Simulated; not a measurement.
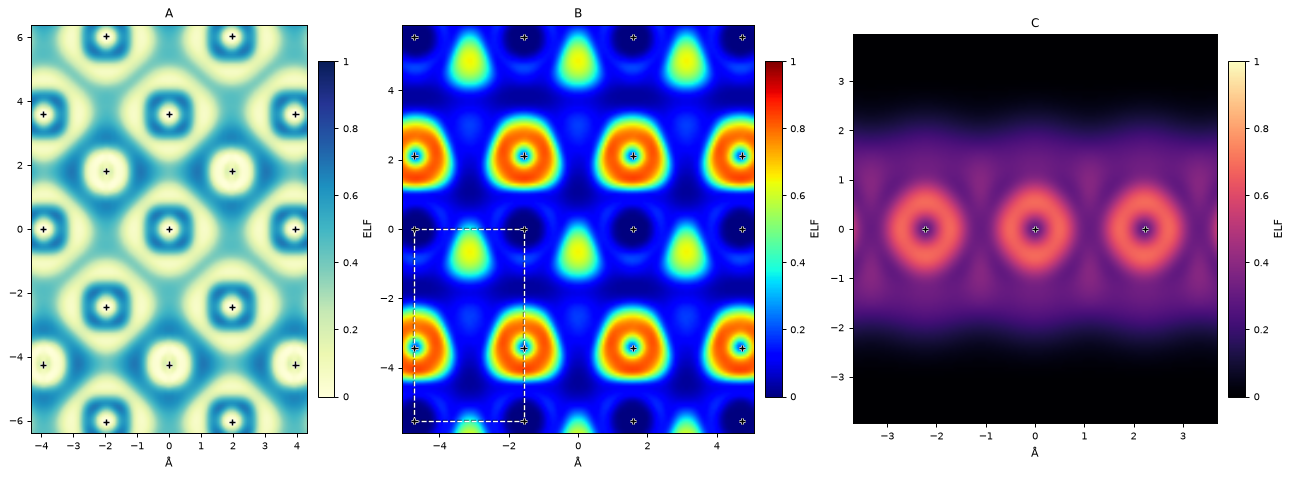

The ELF of 3 systems, each on a plane through atoms (crosses mark nuclei in the plane).

Method: DFT r2SCAN, scalar-relativistic, plane waves, PAW.

System 1: Ir, the (100) plane of the conventional cell. Space group Pmma; a cell that goes back to a database of computed crystals (as listed there, or changed since), not necessarily the ambient phase; spin-polarised.

```
Ir
1.0
    12.23846    0.00000    0.00000
     0.00000    2.23343    0.00000
     0.00000    0.00000    7.19300
Ir
2
Direct
  0.25000 0.00000 0.16399
  0.75000 0.00000 0.83601
```

System 2: ZnO, the (010) plane of the conventional cell. Space group P6₃mc; not relaxed (largest force 0.6 eV/Å).

```
CELL_PARAMETERS angstrom
3.14779 0.00000 0.00000
-1.57389 2.72606 0.00000
0.00000 0.00000 5.54518
ATOMIC_POSITIONS crystal
Zn 0.33333 0.66667 0.00000
Zn 0.66667 0.33333 0.50000
O 0.33333 0.66667 0.38210
O 0.66667 0.33333 0.88210
```

System 3: TiAl₂, the (001) plane of the conventional cell. Space group Cmmm; not relaxed (largest force 1.0 eV/Å); computed without spin polarisation.

```cif
data_structure
_symmetry_space_group_name_H-M 'P 1'
_symmetry_Int_Tables_number 1
_cell_length_a 3.9591
_cell_length_b 12.0944
_cell_length_c 4.0315
_cell_angle_alpha 90.000
_cell_angle_beta 90.000
_cell_angle_gamma 90.000
_cell_volume 193.04
loop_
_atom_site_label
_atom_site_type_symbol
_atom_site_fract_x
_atom_site_fract_y
_atom_site_fract_z
_atom_site_occupancy
Ti1 Ti 0.00000 0.35100 0.00000 1
Ti2 Ti 0.50000 0.85100 0.00000 1
Ti3 Ti 0.00000 0.64900 0.00000 1
Ti4 Ti 0.50000 0.14900 0.00000 1
Al1 Al 0.00000 0.00000 0.00000 1
Al2 Al 0.50000 0.50000 0.00000 1
Al3 Al 0.00000 0.17600 0.50000 1
Al4 Al 0.50000 0.67600 0.50000 1
Al5 Al 0.00000 0.82400 0.50000 1
Al6 Al 0.50000 0.32400 0.50000 1
Al7 Al 0.00000 0.50000 0.50000 1
Al8 Al 0.50000 0.00000 0.50000 1
```

Which map belongs to which system?

Panel A is system 3, TiAl₂: the plane holds Ti and Al. Ti–Al (2.68 Å): the ELF is about 0.35 at the midpoint. Panel B is system 2, ZnO: the plane holds Zn and O. Zn–O (2.12 Å): the ELF peaks at about 0.85 in the valence shell of O, 0.6 Å from its nucleus, and is about 0.20 at the midpoint: no localised pair shows between them. Panel C is system 1, Ir: the plane holds Ir. Ir–Ir (2.23 Å): the ELF is about 0.30 at the midpoint.

Run times: 3 timed runs behind this (r2SCAN single point; inputs of 2 to 6 atoms) took 18 s to 5.2 min of wall time each, on one thread of various AMD EPYC, Arm Neoverse and Intel Xeon processors. Launch command: `dft run input.yaml --threads 1 --pin off --max-ram 2560MiB --backend cpu --events-out ev --progress --plain --runs-dir out`. The hosts were shared, so the times are rough. The program was a development build.
